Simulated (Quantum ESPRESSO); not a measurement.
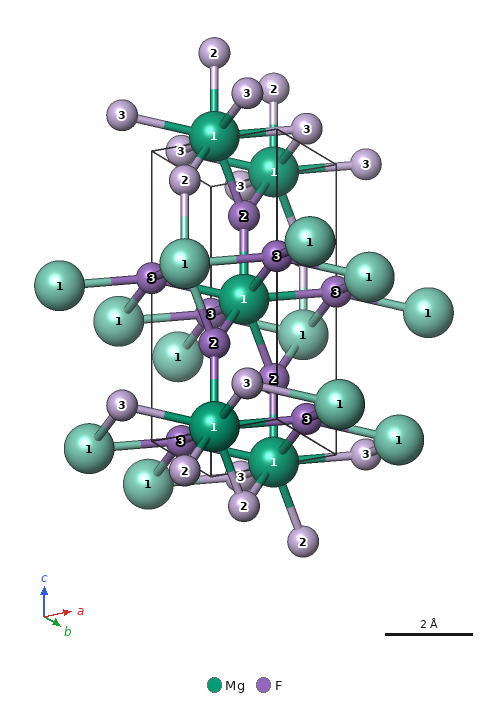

*The structure (ball-and-stick view of the cell 2 times as large as that of the calculation, set on its symmetry axes, seen at an oblique angle; neighbours outside the cell are drawn fainter; atoms are numbered from 1 in the order of the input). An atom can appear more than once, as a periodic image.*

Near neighbours in the periodic cell (some may lie outside the picture): Mg has 7 F at 2.03 to 2.21 Å; F has 3 Mg at 2.03 to 2.08 Å; F has 4 Mg at 2.21 Å.

MgF2: single-point calculation

System: MgF2 (Amm2, 3 atoms in the cell).
Method: Kohn-Sham DFT of a periodic cell, PBE, SSSP 1.3 efficiency PBE, no spin polarisation (Quantum ESPRESSO 7.5).

The structure derives from a Materials Project entry. The volume is scaled by 1.04.

## Log
```
This program is part of the open-source Quantum ESPRESSO suite
     for quantum simulation of materials; please cite
         "P. Giannozzi et al., J. Phys.:Condens. Matter 21 395502 (2009);
         "P. Giannozzi et al., J. Phys.:Condens. Matter 29 465901 (2017);
         "P. Giannozzi et al., J. Chem. Phys. 152 154105 (2020);
          URL
     in publications or presentations arising from this work. More details at

     file Mg.pbe-n-kjpaw_psl.0.3.0.UPF: wavefunction(s)  3S renormalized
     Message from routine setup:
     using ibrav=0 with symmetry is DISCOURAGED, use correct ibrav instead

     G-vector sticks info
     --------------------
     sticks:   dense  smooth     PW     G-vecs:    dense   smooth      PW
     Sum        1565     787    259                35099    12423    2401

     Using Slab Decomposition

     bravais-lattice index     =            0
     lattice parameter (alat)  =       6.2126  a.u.
     unit-cell volume          =     225.3447 (a.u.)^3
     number of atoms/cell      =            3
     number of atomic types    =            2
     number of electrons       =        16.00
     number of Kohn-Sham states=           14
     kinetic-energy cutoff     =      55.0000  Ry
     charge density cutoff     =     440.0000  Ry
     scf convergence threshold =      6.0E-10
     mixing beta               =       0.5000
     number of iterations used =            8  plain     mixing
     Exchange-correlation=  SLA  PW   PBX  PBC
                           (   1   4   3   4   0   0   0)

     celldm(1)=   6.212579  celldm(2)=   0.000000  celldm(3)=   0.000000
     celldm(4)=   0.000000  celldm(5)=   0.000000  celldm(6)=   0.000000

     crystal axes: (cart. coord. in units of alat)
               a(1) = (   1.000000   0.000000   0.000000 )
               a(2) = (   0.000000   0.436185   1.077285 )
               a(3) = (   0.000000  -0.436185   1.077285 )

     reciprocal axes: (cart. coord. in units 2 pi/alat)
               b(1) = (  1.000000  0.000000 -0.000000 )
               b(2) = ( -0.000000  1.146301  0.464130 )
               b(3) = (  0.000000 -1.146301  0.464130 )

     PseudoPot. # 1 for Mg read from file:
     Mg.pbe-n-kjpaw_psl.0.3.0.UPF
     Pseudo is Projector augmented-wave + core cor, Zval =  2.0
     Generated using "atomic" code by A. Dal Corso  v.5.0.99 svn rev. 10869
     Shape of augmentation charge: PSQ
     Using radial grid of 1129 points,  4 beta functions with:
                l(1) =   0
                l(2) =   0
                l(3) =   1
                l(4) =   1
     Q(r) pseudized with 0 coefficients

     PseudoPot. # 2 for F  read from file:
     f_pbe_v1.4.uspp.F.UPF
     Pseudo is Ultrasoft, Zval =  7.0
     Generated by new atomic code, or converted to UPF format
     Using radial grid of  799 points,  4 beta functions with:
                l(1) =   0
                l(2) =   0
                l(3) =   1
                l(4) =   1
     Q(r) pseudized with  8 coefficients,  rinner =    0.950   0.950   0.950

     atomic species   valence    mass     pseudopotential
     Mg                2.00    24.30500     Mg( 1.00)
     F                 7.00    18.99840     F ( 1.00)

      4 Sym. Ops. (no inversion) found

   Cartesian axes

     site n.     atom                  positions (alat units)
         1        Mg     tau(   1) = (   0.5000000  -0.0000000   2.1268138  )
         2        F      tau(   2) = (   0.5000000  -0.0000000   1.5084601  )
         3        F      tau(   3) = (   0.0000000  -0.0000000   0.9431863  )

     number of k points=   155  Fermi-Dirac smearing, width (Ry)=  0.0037

     Number of k-points >= 100: set verbosity='high' to print them.

     Dense  grid:    35099 G-vectors     FFT dimensions: (  45,  50,  50)

     Smooth grid:    12423 G-vectors     FFT dimensions: (  30,  36,  36)

     Initial potential from superposition of free atoms

     starting charge      15.9991, renormalised to      16.0000
     Starting wfcs are   12 randomized atomic wfcs +    2 random wfcs

     Self-consistent Calculation

     iteration #  1     ecut=    55.00 Ry     beta= 0.50
     Davidson diagonalization with overlap
     ethr =  1.00E-02,  avg # of iterations =  4.8

     total energy              =    -131.15916079 Ry
     estimated scf accuracy    <       0.33827977 Ry

     iteration #  2     ecut=    55.00 Ry     beta= 0.50
     Davidson diagonalization with overlap
     ethr =  2.11E-03,  avg # of iterations =  2.0

     total energy              =    -131.24677105 Ry
     estimated scf accuracy    <       0.04707351 Ry

     iteration #  3     ecut=    55.00 Ry     beta= 0.50
     Davidson diagonalization with overlap
     ethr =  2.94E-04,  avg # of iterations =  1.9

     total energy              =    -131.25493950 Ry
     estimated scf accuracy    <       0.00363547 Ry

     iteration #  4     ecut=    55.00 Ry     beta= 0.50
     Davidson diagonalization with overlap
     ethr =  2.27E-05,  avg # of iterations =  5.2

     total energy              =    -131.25558910 Ry
     estimated scf accuracy    <       0.00001977 Ry

     iteration #  5     ecut=    55.00 Ry     beta= 0.50
     Davidson diagonalization with overlap
     c_bands:  1 eigenvalues not converged
     ethr =  1.24E-07,  avg # of iterations =  5.6

     total energy              =    -131.25566501 Ry
     estimated scf accuracy    <       0.00000329 Ry

     iteration #  6     ecut=    55.00 Ry     beta= 0.50
     Davidson diagonalization with overlap
     ethr =  2.06E-08,  avg # of iterations =  2.5

     total energy              =    -131.25566581 Ry
     estimated scf accuracy    <       0.00000040 Ry

     iteration #  7     ecut=    55.00 Ry     beta= 0.50
     Davidson diagonalization with overlap
     ethr =  2.52E-09,  avg # of iterations =  4.0

     total energy              =    -131.25566603 Ry
     estimated scf accuracy    <       0.00000001 Ry

     iteration #  8     ecut=    55.00 Ry     beta= 0.50
     Davidson diagonalization with overlap
     ethr =  6.43E-11,  avg # of iterations =  3.2

     End of self-consistent calculation

     Number of k-points >= 100: set verbosity='high' to print the bands.

     the Fermi energy is     4.5924 ev

!    total energy              =    -131.25566604 Ry
     estimated scf accuracy    <          4.9E-10 Ry
     smearing contrib. (-TS)   =       0.00000000 Ry
     internal energy E=F+TS    =    -131.25566604 Ry

     The total energy is F=E-TS. E is the sum of the following terms:
     one-electron contribution =     -50.44752004 Ry
     hartree contribution      =      35.24765561 Ry
     xc contribution           =     -20.55395173 Ry
     ewald contribution        =     -64.24704763 Ry
     one-center paw contrib.   =     -31.25480224 Ry

     convergence has been achieved in   8 iterations

     Forces acting on atoms (cartesian axes, Ry/au):

     atom    1 type  1   force =     0.00000000   -0.00000000    0.00060349
     atom    2 type  2   force =     0.00000000    0.00000000   -0.00250285
     atom    3 type  2   force =     0.00000000    0.00000000    0.00189936

     Total force =     0.003199     Total SCF correction =     0.000005

     Computing stress (Cartesian axis) and pressure

          total   stress  (Ry/bohr**3)                   (kbar)     P=      -39.77
  -0.00023195   0.00000000   0.00000000          -34.12        0.00        0.00
   0.00000000  -0.00026008  -0.00000000            0.00      -38.26       -0.00
   0.00000000  -0.00000000  -0.00031894            0.00       -0.00      -46.92

=------------------------------------------------------------------------------=
   JOB DONE.
=------------------------------------------------------------------------------=
```

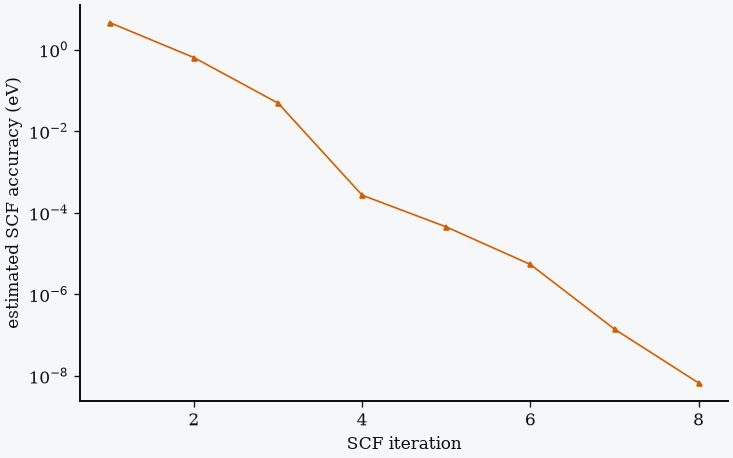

*Convergence of the self-consistent field: estimated SCF accuracy against the iteration.*

The field takes 8 iterations in all.

The run was set up as follows.

## Input file
```
&CONTROL
  calculation = 'scf'
  prefix = 'pwscf'
  outdir = './tmp'
  pseudo_dir = './pseudo'
  tprnfor = .true.
  tstress = .true.
  disk_io = 'nowf'
/
&SYSTEM
  ibrav = 0
  nat = 3
  ntyp = 2
  ecutwfc = 55
  ecutrho = 440
  nbnd = 14
  occupations = 'smearing'
  smearing = 'fd'
  degauss = 0.00367493
/
&ELECTRONS
  conv_thr = 6d-10
  electron_maxstep = 120
  mixing_beta = 0.5
/
ATOMIC_SPECIES
Mg    24.3050 Mg.pbe-n-kjpaw_psl.0.3.0.UPF
F     18.9984 f_pbe_v1.4.uspp.F.UPF
CELL_PARAMETERS angstrom
   3.2875553573    0.0000000000    0.0000000000
   0.0000000000    1.4339837741    3.5416324331
   0.0000000000   -1.4339837741    3.5416324331
ATOMIC_POSITIONS crystal
Mg     0.5000000000    0.9871180000    0.9871180000
F      0.5000000000    0.7001215000    0.7001215000
F      0.0000000000    0.4377610000    0.4377610000
K_POINTS automatic
8 10 10 0 0 0
```

Run as:
```bash
OMP_NUM_THREADS=1 pw.x -in pw.in > pw.out
```

## Results in brief

| quantity | value |
| --- | --- |
| outcome | converged |
| space group (tolerance 0.01 Å) | Amm2 (38) |
| electrons treated | 16 |
| free energy | −1785.8243 eV |
| Fermi energy | 4.592 eV |
| gap on the k-point mesh | 5.31 eV |
| pressure | −3.98 GPa |
| largest force (length of the vector) | 0.064 eV/Å |
| hardware | 1 thread of Intel Xeon @ 2.90GHz (Ice Lake), 16 GiB of memory available, shared host |
| wall time | 35 s |
| peak memory | 0.12 GiB |
